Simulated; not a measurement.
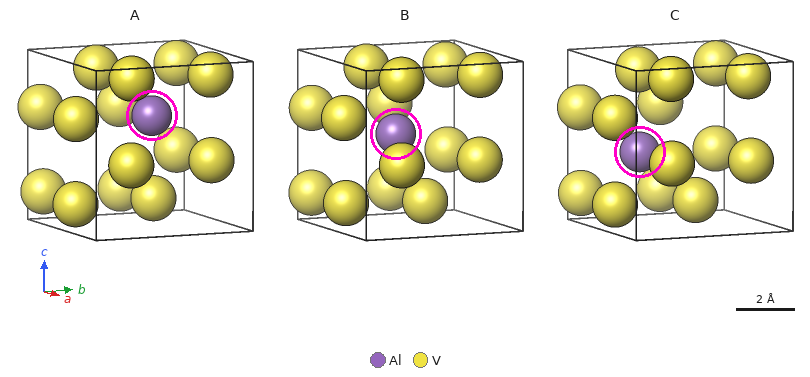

3 geometries from a converged minimum-energy path of a defect cell of composition AlV14 (15 atoms in the cell), shuffled. A spheres-only model of the simulation cell (origin moved), seen slightly off an axis. The moving atom is ringed, with any periodic copies.

Level of theory: DFT PBE, scalar-relativistic, plane waves, PAW. Run with plane-wave cutoff 420 eV; k-point mesh 4 × 4 × 4; Gaussian smearing 0.1 eV; 5 movable images; climbing image.

### Which frame is the top of the path?

B. In order along the path, whose images run from 0 to 6: C (image 0, 0.00 eV), B (image 3, +0.83 eV), A (image 6, 0.00 eV). The Al atom travels furthest, 2.39 Å from end to end, along [1 1 1], on a straight line. At the highest image its nearest neighbour (V) is 2.57 Å away, against 2.63 Å at the start, and the surrounding atoms stand up to 0.07 Å off the mean of their end positions.

Limits of the set-up: the periodic images lie only 6.0 Å apart, so the values are limited by the cell's size.

Time and hardware: the PBE path search behind this (15 atoms in its input) took 9.9 min on 4 threads of Intel Xeon at 2.7 GHz, with a peak memory of 3.3 GiB. The host was shared, so the time is rough. The program was a development build.
